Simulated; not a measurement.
## Run report: TaN, single-point calculation

The run: single-point calculation of TaN (Fm-3m, 2 atoms in the cell). Method and program: DFT PBE, scalar-relativistic, plane waves, PAW, no spin polarisation.

The structure derives from an entry of the Crystallography Open Database. It belongs to a series of runs on one base structure; here: volume × 0.91. Figures and captions count atoms from 1; the log counts them from 0 in places.

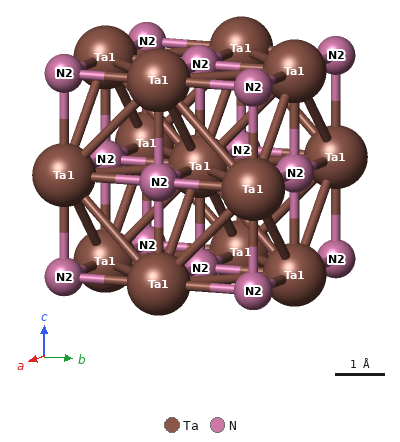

Fig. 1: The structure as given in the input (ball-and-stick view of the cell 4 times as large as that of the calculation, set on its symmetry axes, seen slightly off an axis; atoms are numbered from 1 in the order of the input). Near neighbours in the crystal (not all of them lie inside the picture): Ta has 6 N at 2.14 Å and 12 Ta at 3.03 Å; N has 6 Ta at 2.14 Å.

### Summary

- outcome: converged
- space group (tolerance 0.01 Å): Fm-3m (225)
- electrons treated: 18
- free energy: −10317.7044 eV
- Fermi energy: 23.659 eV
- gap on the k-point mesh: none (metallic)
- pressure: 38.28 GPa
- largest force (length of the vector): under 0.001 eV/Å
- hardware: 1 thread of Arm Neoverse V1, 24 GiB of memory available, shared host
- wall time: 4.6 s
- peak memory: 0.32 GiB

### Notes

Spin–orbit coupling is left out, which matters for Ta. The cell is under a pressure of 38 GPa at this level, so it is not at its volume of zero pressure.

### The input
```yaml
crystal:
  lattice:
    - [0.0, 2.1402821853, 2.1402821853]
    - [2.1402821853, 0.0, 2.1402821853]
    - [2.1402821853, 2.1402821853, 0.0]
  atoms:
    - { symbol: Ta, position: [0.5, 0.5, 0.5] }
    - { symbol: "N", position: [0.0, 0.0, 0.0] }
basis:
  ecutwfc: 420
kpoints:
  mp_grid: { grid: [16, 16, 16] }
hamiltonian:
  xc: pbe
scf:
  occupations: { method: gaussian, width: 0.1 }
output:
  forces: true
  stress: true
  eigenvalues: true
  write_density: true
  write_potential: true
  elf: true
  volumetric_format: npy
```

Launch command:
```bash
dft run input.yaml --threads 1 --pin off --max-ram 2560MiB --backend cpu --events-out ev --progress --plain --runs-dir out
```

### The program's output
```
Engine: dft, aarch64-unknown-linux-gnu
Pseudopotentials: kind: paw
Pseudopotential: Ta, paw, valence charge 13, recommended cutoff 420 eV (normal), Ta.paw
Pseudopotential: N, paw, valence charge 5, recommended cutoff 420 eV (normal), N.paw
Functional definition: PBE
  parameter kappa = 0.804
  parameter beta = 0.06672455060314922
  exchange = pbe_x(kappa = kappa, mu = beta*pi^2/3)
  correlation = pbe_c(beta = beta)
Crystal: 2 atoms, lattice volume = 19.608 Å³
Basis set: ecut = 420 eV, 387 PW (Γ), exchange–correlation on 48×48×48 points (8 copies of the dense FFT grid, shifted against one another)
Bands: 13, of which v1, the nominal top of the filled ones, is band 9 counted from 1 (8 counted from 0)
Symmetry: 48 space group operations
Space group: Fm-3m (ITA 225), of the structure as read, at distance tolerance 2.7e-5 Å
k-points: 145 of 4096
Non-local potential: Ta, projectors of the file, l = 0: 3, l = 1: 2, l = 2: 2, l = 3: 1
Non-local potential: N, projectors of the file, l = 0: 2, l = 1: 2, l = 2: 1
PAW form: soft (Blöchl's): semilocal exchange-correlation on the pseudo side does not see the compensation charge
PAW one-centre angular grid: Ta, 590 points (default); XC on 64 Gauss nodes
PAW one-centre angular grid: N, 110 points (default); XC on 64 Gauss nodes
Initial density: superposition of atomic densities (neutral atoms: chi_scale 0, normalization atom), corrected by the library's trained network
Initial wavefunctions: pseudopotential atomic-orbital guess
Functional: x = pbe(κ = 0.804, μ = 0.2195149727645171), c = pbe(β = 0.06672455060314922)
SCF iter   1: F=—  HF=-10317.704722 eV  |F-HF|=—  |Δ(HF+E_count)|=         —  Δρ=2.83e-3  dr2=1.52e-3  ethr=1.77e-3  ⟨swp⟩=5.7  Hψ=22420  notcnv=0  defer=89
automatic band count: the SCF goes on with 17 bands, as 13 were too few: the levels above may hold too much charge
preconditioner: auto → none  [metal: Δε(μ)=0.011 eV  Ē_g=16.595 eV  σ=0.100 eV  W_gap=0.06  n_scr=8 (ndim 8)  ℏωp=26.5 eV  f_vac=0.000  D(μ)=1.05/eV (n_scr^D=14)  sad-step TF]
SCF iter   2: F=—  HF=-10317.704477 eV  |F-HF|=—  |Δ(HF+E_count)|=   2.45e-4  Δρ=1.89e-3  dr2=7.46e-4  ethr=8.44e-6  ⟨swp⟩=1.2  Hψ=3705  notcnv=0  defer=89
SCF iter   3: F=—  HF=-10317.704417 eV  |F-HF|=—  |Δ(HF+E_count)|=   5.96e-5  Δρ=3.25e-4  dr2=1.15e-5  ethr=4.14e-6  ⟨swp⟩=2.3  Hψ=2794  notcnv=0  defer=89
SCF iter   4: F=—  HF=-10317.704416 eV  |F-HF|=—  |Δ(HF+E_count)|=   1.76e-6  Δρ=4.29e-5  dr2=2.08e-7  ethr=6.36e-8  ⟨swp⟩=2.2  Hψ=3334  notcnv=0  defer=89
iter 5 did not close the SCF: its close was put off for the readings that it lacked (scf_convergence_deferred on its scf_iter line)
SCF iter   5: F=-10317.704416 eV  HF=-10317.704416 eV  |F-HF|=6.89e-9  |Δ(HF+E_count)|=   8.10e-8  Δρ=1.06e-5  dr2=1.43e-8  ethr=1.16e-9  ⟨swp⟩=2.0  Hψ=3260  notcnv=0  defer=89
SCF iter   6: F=-10317.704416 eV  HF=-10317.704416 eV  |F-HF|=2.22e-10  |Δ(HF+E_count)|=   1.43e-9  Δρ=2.75e-6  dr2=6.22e-10  ethr=7.94e-11  ⟨swp⟩=9.0  Hψ=13565  notcnv=0
SCF 1 converged in 6 iterations: F = -10317.704416 eV  dr2 = 6.22e-10
  greatest PAW one-centre occupation: 0.999 electrons in one spin orbital (limit 2), on the Ta atom at site 0 (counted from 0), in its partial waves of l = 0
```

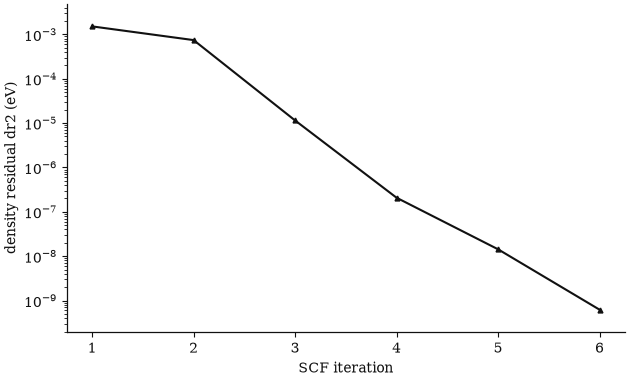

Fig. 2: Convergence of the self-consistent field: density residual dr2 against the SCF iteration. The residual falls at every step.

```
SCF converged after 6 iterations
Free energy (F): -10317.704416 eV
Harris-Foulkes:  -10317.704416 eV  (|F-HF|=2.22e-10)
Internal energy: -10317.699186 eV  (E = F + TS)
E sigma→0 (E₀):  -10317.701801 eV
Entropy (-TS):   -0.005230 eV (-2.615 meV/atom)
Fermi energy:    23.658851 eV
--- Per-component energies (eV) ---
  E_band       = -12.225526
  E_kinetic    = 508.022571
  E_local      = -528.100568  (includes V_loc(G=0)·N_el)
  E_nonlocal   = 61.378976
  E_hartree    = 182.928568
  E_xc         = -282.156361
  E_vxc        = -285.346545  (∫ρ·V_xc dr)
  E_paw        = -8525.435336  (= ΣΔE_a)
  E_vpaw       = -134.037331  (= ΣTr[D̂ρ^β])
  E_aug_tail   = 0.000286  (compensation charges beyond the density's cutoff)
  E_ewald      = -1734.337322
  E_smearing   = -0.005230  (= −TS)
  E_closure    = 0.000000  (closes the sum)
  Σ components = -10317.704416   (vs F -10317.704416, Δ=0.00e0)
--- Forces (eV/Å), atoms counted from 1 ---
  atom   1  Ta     0.00000000    -0.00000000    -0.00000000
  atom   2  N     -0.00000000     0.00000000    -0.00000000
  max |Σ_I F_I| component: 2.89e-29 eV/Å
--- Stress (GPa, compression-positive) ---
       38.284078       0.000000       0.000000
        0.000000      38.284078       0.000000
        0.000000       0.000000      38.284078
  P = ⅓ Tr σ = 38.2841 GPa (382.841 kbar)
--- Band table (eV; the first three rows and the last of 145) ---
  k-point 0: bands = ["-45.6760", "-11.8948", "-11.8948", "-11.8948", "4.1511", "19.6032", "19.6032", "19.6032", "21.3313", "21.3313", "21.3313", "23.7671", "23.7671", "25.8887", "32.8389", "49.3533", "49.3533"]
  k-point 1: bands = ["-45.6728", "-11.9434", "-11.8988", "-11.8988", "4.2619", "19.0638", "19.2236", "19.2236", "21.5073", "21.5073", "21.5906", "24.2030", "24.2030", "26.1715", "33.1633", "47.7245", "48.5388"]
  k-point 2: bands = ["-45.6637", "-12.0797", "-11.9104", "-11.9104", "4.5810", "17.9764", "18.4448", "18.4448", "21.9140", "21.9140", "21.9772", "25.2573", "25.2573", "26.9031", "34.0684", "45.3666", "46.7695"]
  k-point 144: bands = ["-45.5641", "-12.5782", "-12.5782", "-12.3143", "6.2091", "15.6920", "16.5676", "16.5676", "23.4504", "23.4504", "27.7295", "28.4698", "28.8500", "34.7238", "36.4671", "36.4671", "40.1730"]
```

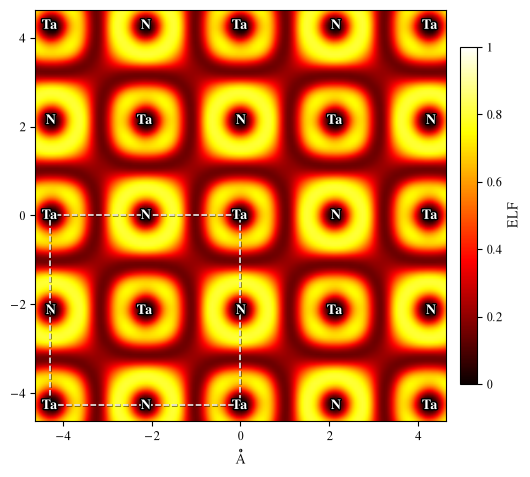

Fig. 3: Electron localisation function on the (010) plane of the conventional cell. The section cuts through Ta and N sites. Ta–N (2.14 Å): the ELF is about 0.15 at the midpoint (a polar contact without a shared pair, in a metal). Ta–Ta (3.03 Å): the ELF is about 0.20 at the midpoint (no localised pair between them). The strong features right at Ta lie inside the PAW spheres (semicore, d or f shells) and say nothing about bonding. The plotted fields are those of the smooth pseudo-waves, so they aren't physical inside the PAW spheres.

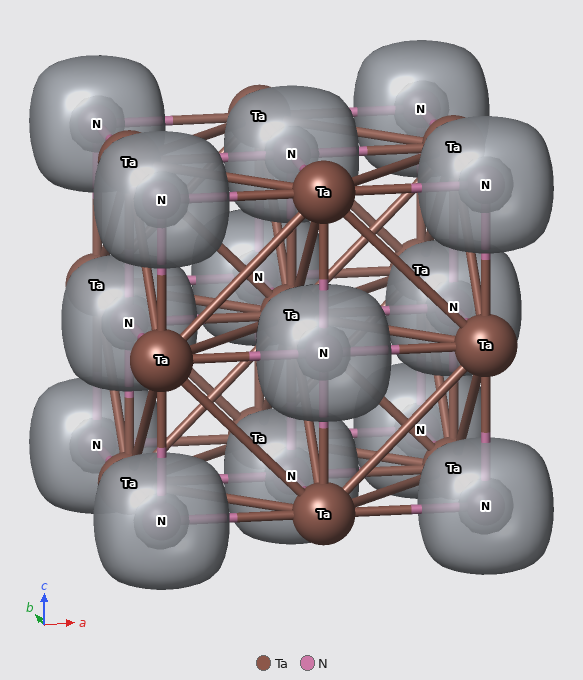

Fig. 4: Isosurface of the electron localisation function at 0.55 (grey), seen slightly off an axis. Only the valence region is drawn (cores and ρ < 0.01 e/Å³ removed). Sticks mark near contacts. The outline is the cell set on symmetry axes. Along the contacts the grid gives the following. Ta–N (2.14 Å): the ELF is about 0.15 at the midpoint; no shared pair; the contact is polar. Ta–Ta (3.03 Å): the ELF is about 0.20 at the midpoint (no localised pair between them).
